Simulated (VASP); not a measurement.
## YSb: efg calculation

System: YSb (Fm-3m, 2 atoms in the cell).
Method: Kohn-Sham DFT of a periodic cell, PBE, VASP PAW PBE potentials, recommended, no spin polarisation (VASP 6.6.1).

The structure derives from an entry of the Crystallography Open Database. It belongs to a series of runs on one base structure; here: volume scaled by 0.9405, PAW files.

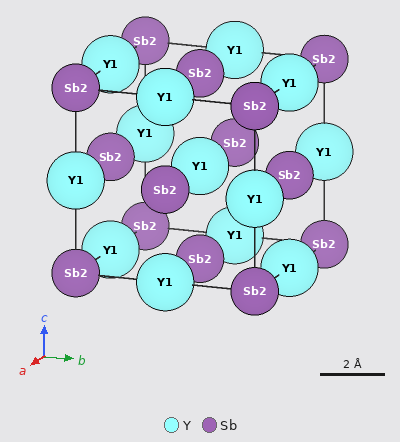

**Figure 1.** The structure as given in the input (spheres-only view of the cell 4 times as large as that of the calculation, set on its symmetry axes, seen slightly off an axis; atoms are numbered from 1 in the order of the input).

## Summary

```tsv
quantity	value
outcome	converged
space group (tolerance 0.01 Å)	Fm-3m (225)
electrons treated	16
free energy	−12.8612 eV
Fermi energy of the self-consistent step	5.690 eV
gap on the k-point mesh	none (metallic)
pressure	4.68 GPa
largest force (length of the vector)	under 0.001 eV/Å
hardware	1 thread of AMD EPYC (Zen 5), 450 GiB of memory available, shared host
wall time	52 s
peak memory	0.19 GiB
```

## INCAR
```
  PREC = Accurate
  ENCUT = 520
  EDIFF = 1E-8
  ISMEAR = -1
  SIGMA = 0.03
  LREAL = False
  LASPH = True
  NELM = 80
  ALGO = Fast
  ISIF = 2
  LWAVE = False
  LCHARG = False
  GGA = PE
  LEFG = True
  NBANDS = 15
```

## KPOINTS
```
regular mesh
0
Gamma
  10 10 10
```

## POSCAR
```
YSb
1.0
    0.0000000000      3.0323564678      3.0323564678
    3.0323564678      0.0000000000      3.0323564678
    3.0323564678      3.0323564678      0.0000000000
Y Sb
1 1
Direct
    0.5000000000      0.5000000000      0.5000000000
    0.0000000000      0.0000000000      0.0000000000
```

Run as:
```bash
cat potpaw_PBE.64/Y_sv/POTCAR potpaw_PBE.64/Sb/POTCAR > POTCAR
mpirun -np 1 vasp_std > vasp.out
```

## OSZICAR
```
N       E                     dE             d eps       ncg     rms          rms(c)
DAV:   1     0.548950157116E+02    0.54895E+02   -0.69629E+03  1410   0.937E+02
DAV:   2    -0.942959948969E+01   -0.64325E+02   -0.60676E+02  1902   0.208E+02
DAV:   3    -0.134627152558E+02   -0.40331E+01   -0.39920E+01  2339   0.368E+01
DAV:   4    -0.135609678803E+02   -0.98253E-01   -0.98217E-01  1804   0.523E+00
DAV:   5    -0.135628830420E+02   -0.19152E-02   -0.19151E-02  2010   0.639E-01    0.274E+01
RMM:   6    -0.129094434650E+02    0.65344E+00   -0.72403E-01  1593   0.387E+00    0.175E+01
RMM:   7    -0.129075429572E+02    0.19005E-02   -0.11046E+00  1960   0.482E+00    0.387E+00
RMM:   8    -0.128693717327E+02    0.38171E-01   -0.27000E-01  1594   0.266E+00    0.585E-01
RMM:   9    -0.128607547639E+02    0.86170E-02   -0.62422E-02  1843   0.107E+00    0.403E-01
RMM:  10    -0.128649210014E+02   -0.41662E-02   -0.23890E-02  2107   0.657E-01    0.863E-01
RMM:  11    -0.128619859484E+02    0.29351E-02   -0.40284E-03  1817   0.396E-01    0.661E-01
RMM:  12    -0.128615922870E+02    0.39366E-03   -0.14311E-03  1969   0.247E-01    0.396E-01
RMM:  13    -0.128617104174E+02   -0.11813E-03   -0.45264E-04  2188   0.961E-02    0.378E-01
RMM:  14    -0.128614076369E+02    0.30278E-03   -0.18874E-04  1932   0.116E-01    0.213E-01
RMM:  15    -0.128612103592E+02    0.19728E-03   -0.46825E-04  2109   0.157E-01    0.425E-02
RMM:  16    -0.128612141308E+02   -0.37716E-05   -0.66790E-05  2079   0.565E-02    0.204E-02
RMM:  17    -0.128612168007E+02   -0.26699E-05   -0.11446E-05  2182   0.198E-02    0.204E-02
RMM:  18    -0.128612158530E+02    0.94764E-06   -0.10285E-05  2032   0.214E-02    0.662E-03
RMM:  19    -0.128612163712E+02   -0.51814E-06   -0.33997E-06  2168   0.107E-02    0.723E-03
RMM:  20    -0.128612162915E+02    0.79650E-07   -0.70663E-07  2094   0.432E-03    0.361E-03
RMM:  21    -0.128612162442E+02    0.47348E-07   -0.13727E-07  1769   0.206E-03    0.272E-03
RMM:  22    -0.128612161967E+02    0.47466E-07   -0.71507E-08  1582   0.131E-03    0.158E-03
RMM:  23    -0.128612161721E+02    0.24586E-07   -0.24760E-08  1310   0.878E-04    0.128E-03
RMM:  24    -0.128612161275E+02    0.44611E-07   -0.18684E-08  1454   0.101E-03    0.262E-04
RMM:  25    -0.128612161370E+02   -0.94597E-08   -0.10438E-08  1057   0.521E-04
   1 F= -.12861216E+02 E0= -.12860327E+02  d E =-.177874E-02
```

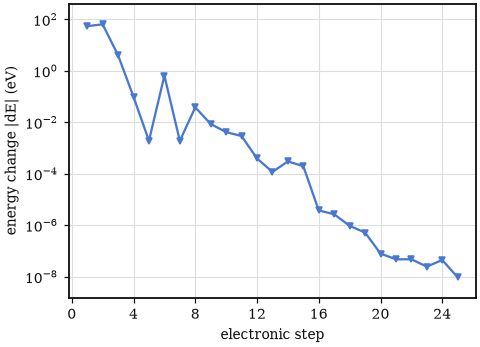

**Figure 2.** Convergence of the self-consistent field: energy change |dE| against the electronic step. It takes 25 electronic steps. The density is held fixed in the first few steps, and dE rises again when its update begins.

## Parts of OUTCAR
```
PREC = Accurate
   ENCUT = 520
   EDIFF = 1E-8
   ISMEAR = -1
   LREAL = False
   LASPH = True
   NELM = 80
   ISIF = 2
   GGA = PE

 ion  position               nearest neighbor table
   1  0.500  0.500  0.500-   2 3.03   2 3.03   2 3.03   2 3.03   2 3.03   2 3.03
   2  0.000  0.000  0.000-   1 3.03   1 3.03   1 3.03   1 3.03   1 3.03   1 3.03

  LATTYP: Found a face centered cubic cell.
 ALAT       =     6.0647129356

  Lattice vectors:

 A1 = (   0.0000000000,   3.0323564678,   3.0323564678)
 A2 = (   3.0323564678,   0.0000000000,   3.0323564678)
 A3 = (   3.0323564678,   3.0323564678,   0.0000000000)

Analysis of symmetry for initial positions (statically):
=====================================================================
 Subroutine PRICEL returns:
 Original cell was already a primitive cell.

 Routine SETGRP: Setting up the symmetry group for a
 face centered cubic supercell.

 Subroutine GETGRP returns: Found 48 space group operations
 (whereof 48 operations were pure point group operations)
 out of a pool of 48 trial point group operations.

The static configuration has the point symmetry O_h .

Analysis of symmetry for dynamics (positions and initial velocities):
=====================================================================
 Subroutine PRICEL returns:
 Original cell was already a primitive cell.

 Routine SETGRP: Setting up the symmetry group for a
 face centered cubic supercell.

 Subroutine GETGRP returns: Found 48 space group operations
 (whereof 48 operations were pure point group operations)
 out of a pool of 48 trial point group operations.

The dynamic configuration has the point symmetry O_h .

 Subroutine INISYM returns: Found 48 space group operations
 (whereof 48 operations are pure point group operations),
 and found     1 'primitive' translations

----------------------------------------------------------------------------------------

                                     Primitive cell

  volume of cell :      55.7662

  direct lattice vectors                    reciprocal lattice vectors
     0.000000000  3.032356468  3.032356468    -0.164888266  0.164888266  0.164888266
     3.032356468  0.000000000  3.032356468     0.164888266 -0.164888266  0.164888266
     3.032356468  3.032356468  0.000000000     0.164888266  0.164888266 -0.164888266

  length of vectors
     4.288399643  4.288399643  4.288399643     0.285594854  0.285594854  0.285594854

  position of ions in fractional coordinates (direct lattice)
     0.500000000  0.500000000  0.500000000
     0.000000000  0.000000000  0.000000000

  ion indices of the primitive-cell ions
   primitive index   ion index
                 1           1
                 2           2

----------------------------------------------------------------------------------------

 KPOINTS: regular mesh

Automatic generation of k-mesh.
 Grid dimensions read from file:
 generate k-points for:   10   10   10

 Generating k-lattice:

  Cartesian coordinates                     Fractional coordinates (reciprocal lattice)
    -0.016488827  0.016488827  0.016488827     0.100000000  0.000000000  0.000000000
     0.016488827 -0.016488827  0.016488827     0.000000000  0.100000000  0.000000000
     0.016488827  0.016488827 -0.016488827     0.000000000  0.000000000  0.100000000

  Length of vectors
     0.028559485  0.028559485  0.028559485

  Shift w.r.t. Gamma in fractional coordinates (k-lattice)
     0.000000000  0.000000000  0.000000000

 Subroutine IBZKPT returns following result:
 ===========================================

 Found     47 irreducible k-points:

 Following reciprocal coordinates:
            Coordinates               Weight
  0.000000  0.000000  0.000000      1.000000
  0.100000  0.000000  0.000000      8.000000
  0.200000  0.000000  0.000000      8.000000
  0.300000  0.000000  0.000000      8.000000
  0.400000  0.000000  0.000000      8.000000
  0.500000  0.000000  0.000000      4.000000
  0.100000  0.100000  0.000000      6.000000
  0.200000  0.100000  0.000000     24.000000
  0.300000  0.100000  0.000000     24.000000
  0.400000  0.100000  0.000000     24.000000
  0.500000  0.100000  0.000000     24.000000
 -0.400000  0.100000  0.000000     24.000000
 -0.300000  0.100000  0.000000     24.000000
 -0.200000  0.100000  0.000000     24.000000
 -0.100000  0.100000  0.000000     12.000000
  0.200000  0.200000  0.000000      6.000000
  0.300000  0.200000  0.000000     24.000000
  0.400000  0.200000  0.000000     24.000000
  0.500000  0.200000  0.000000     24.000000
 -0.400000  0.200000  0.000000     24.000000
 -0.300000  0.200000  0.000000     24.000000
 -0.200000  0.200000  0.000000     12.000000
  0.300000  0.300000  0.000000      6.000000
  0.400000  0.300000  0.000000     24.000000
 [... further k-points ...]
   k-points           NKPTS =     47   k-points in BZ     NKDIM =     47   number of bands    NBANDS=     15
   number of dos      NEDOS =    301   number of ions     NIONS =      2
   total plane-waves  NPLWV =  32768
   dimension x,y,z NGX =    32 NGY =   32 NGZ =   32
   dimension x,y,z NGXF=    64 NGYF=   64 NGZF=   64
   ions per type =               1   1
   NGX,Y,Z   is equivalent  to a cutoff of  12.41, 12.41, 12.41 a.u.
   NGXF,Y,Z  is equivalent  to a cutoff of  24.81, 24.81, 24.81 a.u.
 SYSTEM =  unknown system
   PREC   = accura    normal or accurate (medium, high low for compatibility)
   ISTART =      0    job   : 0-new  1-cont  2-samecut
   ICHARG =      2    charge: 1-file 2-atom 10-const
   ISPIN  =      1    spin polarized calculation?
   LNONCOLLINEAR =      F non collinear calculations
   LSORBIT =      F    spin-orbit coupling
   LASPH  =      T    aspherical Exc in radial PAW
   ENCUT  =  520.0 eV  38.22 Ry    6.18 a.u.   7.97  7.97  7.97*2*pi/ulx,y,z
   NELM   =     80;   NELMIN=  2; NELMDL= -5     # of ELM steps
   EDIFF  = 0.1E-07   stopping-criterion for ELM
   LREAL  =      F    real-space projection
   EDIFFG = 0.1E-06   stopping-criterion for IOM
   NSW    =      0    number of steps for IOM
   IBRION =     -1    ionic relax: 0-MD 1-quasi-New 2-CG
   NFREE  =      0    steps in history (QN), initial steepest desc. (CG)
   ISIF   =      2    stress and relaxation
   ISYM   =      2    0-nonsym 1-usesym 2-fastsym
   POTIM  = 0.5000    time-step for ionic-motion
   TEBEG  =    0.0;   TEEND  =   0.0 temperature during run
   PSTRESS=    0.0 pullay stress
   NELECT =      16.0000    total number of electrons
   NUPDOWN=      -1.0000    fix difference up-down
   EMIN   =  10.00;   EMAX   =-10.00  energy-range for DOS
   EFERMI =   0.00;   METHOD = LEGACY
   ISMEAR =    -1;   SIGMA  =   0.03  broadening in eV -4-tet -1-fermi 0-gaus
   EFERMI_NEDOS =   21; number of points for ismear=-14 and -15
   IALGO  =     68    algorithm
   IMIX   =      4    mixing-type and parameters
     AMIX     =   0.40;   BMIX     =  1.00
     AMIX_MAG =   1.60;   BMIX_MAG =  1.00
  volume/ion in A,a.u.               =      27.88       188.16
  Fermi-wavevector in a.u.,A,eV,Ry     =   1.079753  2.040438 15.862589  1.165867
  Thomas-Fermi vector in A             =   2.215727
   LORBIT       =      0    0 simple, 1 ext, 2 COOP (PROOUT), +10 PAW based schemes
   GGA     = PE    functional components
   LHFCALC =     F    Hartree Fock is set to
   AEXX    =    0.0000 exact exchange contribution
   IVDW    =     0    specifies the selected vdW correction
   LEPSILON=     F    determine dielectric tensor
   LRPA    =     F    only Hartree local field effects (RPA)
 non-spin polarized calculation
 RMM-DIIS sequential band-by-band and
  energy-cutoff  :      520.00
  volume of cell :       55.77
 maximum number of plane-waves:      1524
   NGX = 15   NGY = 15   NGZ = 15

 number of electron      16.0000001 magnetization

 Free energy of the ion-electron system (eV)
  ---------------------------------------------------
  ext. energy  EPLUGINS =         0.00000000
  ---------------------------------------------------
  free energy    TOTEN  =       -12.86121614 eV

  energy without entropy =      -12.85943739  energy(sigma->0) =      -12.86032677

 E-fermi :   5.6900     XC(G=0):  -9.9302     alpha+bet :-11.8937

 val. band max:        5.4893799138   @ k =   0.3000   0.3000   0.0000
 cond. band min:       5.7013443357   @ k =   0.5000   0.4000   0.0000
 fundamental gap:      0.2119644220
 Fermi energy:         5.6900476914

 k-point     1 :       0.0000    0.0000    0.0000
  band No.  band energies     occupation
      1     -37.0509      2.00000
      2     -17.0325      2.00000
      3     -17.0325      2.00000
      4     -17.0325      2.00000
      5      -4.4557      2.00000
      6       6.4724      0.00000
      7       6.4724      0.00000
      8       6.4724      0.00000
      9       6.7076      0.00000
     10       6.7076      0.00000
     11       6.7076      0.00000
     12       7.3859      0.00000
     13       7.3859      0.00000
     14      10.1035      0.00000
     15      12.1628      0.00000

 k-point     2 :       0.1000    0.0000    0.0000
  band No.  band energies     occupation
      1     -37.0502      2.00000
      2     -17.0456      2.00000
      3     -17.0329      2.00000
      4     -17.0329      2.00000
      5      -4.3394      2.00000
      6       5.3486      1.99998
      7       5.7096      0.68575
      8       5.7096      0.68575
      9       6.9157      0.00000
     10       6.9157      0.00000
     11       7.2041      0.00000
     12       8.2343      0.00000
     13       8.2343      0.00000
     14      10.7722      0.00000
     15      12.5043      0.00000

 k-point     3 :       0.2000    0.0000    0.0000
  band No.  band energies     occupation
      1     -37.0485      2.00000
      2     -17.0795      2.00000
      3     -17.0342      2.00000
      4     -17.0342      2.00000
      5      -4.0090      2.00000
      6       3.9220      2.00000
      7       4.8760      2.00000
      8       4.8760      2.00000
      9       7.2677      0.00000
     10       7.2677      0.00000
     11       7.4257      0.00000
     12       9.5626      0.00000
     13       9.5626      0.00000
     14      11.8840      0.00000
     15      13.1945      0.00000

 k-point     4 :       0.3000    0.0000    0.0000
  band No.  band energies     occupation
      1     -37.0463      2.00000
      2     -17.1209      2.00000
      3     -17.0357      2.00000
      4     -17.0357      2.00000
      5      -3.5276      2.00000
      6       2.6146      2.00000
      7       4.2510      2.00000
      8       4.2510      2.00000
      9       7.7069      0.00000
     10       7.7929      0.00000
     11       7.7929      0.00000
     12      10.9226      0.00000
     13      10.9226      0.00000
     14      11.3802      0.00000
     15      14.0237      0.00000

 k-point     5 :       0.4000    0.0000    0.0000
  band No.  band energies     occupation
      1     -37.0446      2.00000
      2     -17.1539      2.00000
      3     -17.0369      2.00000
      4     -17.0369      2.00000
      5      -3.0352      2.00000
      6       1.6259      2.00000
      7       3.8677      2.00000
      8       3.8677      2.00000
      9       8.2242      0.00000
     10       8.3693      0.00000
     11       8.3693      0.00000
     12      10.1363      0.00000
     13      11.9024      0.00000
     14      11.9024      0.00000
     15      13.1448      0.00000

 [... the levels of 18 k-points are left out ...]

 k-point    24 :       0.4000    0.3000    0.0000
  band No.  band energies     occupation
      1     -37.0431      2.00000
      2     -17.1207      2.00000
      3     -17.0678      2.00000
      4     -17.0644      2.00000
      5      -3.2929      2.00000
      6       2.4839      2.00000
      7       4.3193      2.00000
      8       4.7683      2.00000
      9       5.8687      0.00517
     10       8.3204      0.00000
     11       9.2511      0.00000
     12       9.4867      0.00000
     13      10.3064      0.00000
     14      10.7700      0.00000
     15      14.4691      0.00000

 [... further k-points ...]

------------------------ aborting loop because EDIFF is reached ----------------------------------------

  FORCE on cell =-STRESS in cart. coord.  units (eV):
  Direction    XX          YY          ZZ          XY          YZ          ZX
  --------------------------------------------------------------------------------------
  -------------------------------------------------------------------------------------
  Total        1.6275263      1.6275263      1.6275263      0.0000000      0.0000000      0.0000000
  in kB       46.7592817     46.7592817     46.7592817      0.0000000      0.0000000      0.0000000
  external PRESSURE =      46.7592817 kB  Pullay stress =       0.0000000 kB

 VOLUME and BASIS-vectors are now :
 -----------------------------------------------------------------------------
  energy-cutoff  :      520.00
  volume of cell :       55.77
      direct lattice vectors                 reciprocal lattice vectors
     0.000000000  3.032356468  3.032356468    -0.164888266  0.164888266  0.164888266
     3.032356468  0.000000000  3.032356468     0.164888266 -0.164888266  0.164888266
     3.032356468  3.032356468  0.000000000     0.164888266  0.164888266 -0.164888266

 POSITION                                       TOTAL-FORCE (eV/Angst)
 -----------------------------------------------------------------------------------
      3.03236      3.03236      3.03236        -0.000000     -0.000000     -0.000000
      0.00000      0.00000      0.00000         0.000000      0.000000      0.000000
 -----------------------------------------------------------------------------------
    total drift:                               -0.000000     -0.000000      0.000000

  FREE ENERGIE OF THE ION-ELECTRON SYSTEM (eV)
  ---------------------------------------------------
  free  energy   TOTEN  =       -12.8612161370 eV

  energy  without entropy=      -12.8594373942  energy(sigma->0) =      -12.86032677

 Electric field gradients (V/A^2)
---------------------------------------------------------------------
 ion       V_xx      V_yy      V_zz      V_xy      V_xz      V_yz
---------------------------------------------------------------------
   1       0.000    -0.000    -0.000     0.000     0.000     0.000
   2      -0.000     0.000     0.000     0.000     0.000     0.000
---------------------------------------------------------------------

 Electric field gradients after diagonalization (V/A^2)
 (convention: |V_zz| > |V_xx| > |V_yy|)
----------------------------------------------------------------------
 ion       V_xx      V_yy      V_zz     asymmetry (V_yy - V_xx)/ V_zz
----------------------------------------------------------------------
   1      -0.000    -0.000     0.000       0.000
   2      -0.000    -0.000     0.000       0.000
----------------------------------------------------------------------

           NMR quadrupolar parameters

 Cq : quadrupolar parameter    Cq=e*Q*V_zz/h
 eta: asymmetry parameters     (V_yy - V_xx)/ V_zz
 Q  : nuclear electric quadrupole moment in mb (millibarn)
----------------------------------------------------------------------
 ion       Cq(MHz)       eta       Q (mb)
----------------------------------------------------------------------
   1       0.000       0.000       1.000
   2       0.000       0.000       1.000
----------------------------------------------------------------------
```

## CONTCAR
```
YSb
   1.00000000000000
     0.0000000000000000    3.0323564678000001    3.0323564678000001
     3.0323564678000001    0.0000000000000000    3.0323564678000001
     3.0323564678000001    3.0323564678000001    0.0000000000000000
  Y               Sb
     1     1
Direct
     0.5000000000000000    0.5000000000000000    0.5000000000000000
     0.0000000000000000    0.0000000000000000    0.0000000000000000

  0.00000000E+00  0.00000000E+00  0.00000000E+00
  0.00000000E+00  0.00000000E+00  0.00000000E+00
```
